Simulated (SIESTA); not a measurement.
System: MgO₂ (space group Pa-3).

Computed with SIESTA 5.4.2: DFT in numerical atomic orbitals with pseudopotentials, no spin polarisation; energies at scaled volumes of the given cell, shape and fractions fixed, counted from the fit's minimum, third-order Birch-Murnaghan fit. All runs: no spin polarisation.

```tsv
setting	value
occupations	Fermi–Dirac
smearing width	0.05 eV
potentials	PseudoDojo 0.4 standard, converted to PSML, two zetas on semicore shells
```

Settings that differ: PBEsol: k mesh 4×4×4; PBEsol + D3(BJ): k mesh 6×6×6.

Describe the result: the energy against volume, with one curve for each functional. The cases: PBEsol; PBEsol + D3(BJ).

The fitted equilibrium volumes, smallest first, are PBEsol + D3(BJ) 9.451, PBEsol 9.625 Å³/atom. The fitted bulk moduli, smallest first, are PBEsol 144.7, PBEsol + D3(BJ) 150.3 GPa.

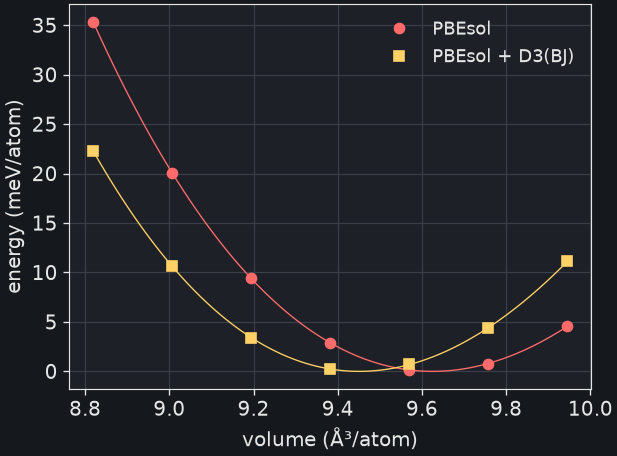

Note: mulliken charges mean little with such far-reaching orbitals; the atomic fractions, and in a volume scan the shape, are frozen while scaling, which makes layered, chain and framework solids too stiff.

Time and hardware: 16 timed runs behind this (inputs of 12 atoms) took 1.9 to 20 min of wall time each (median 2.6 min), on one thread of AMD EPYC 7R43 (Zen 3) or Arm Neoverse V1. The hosts were shared, so the times are rough.
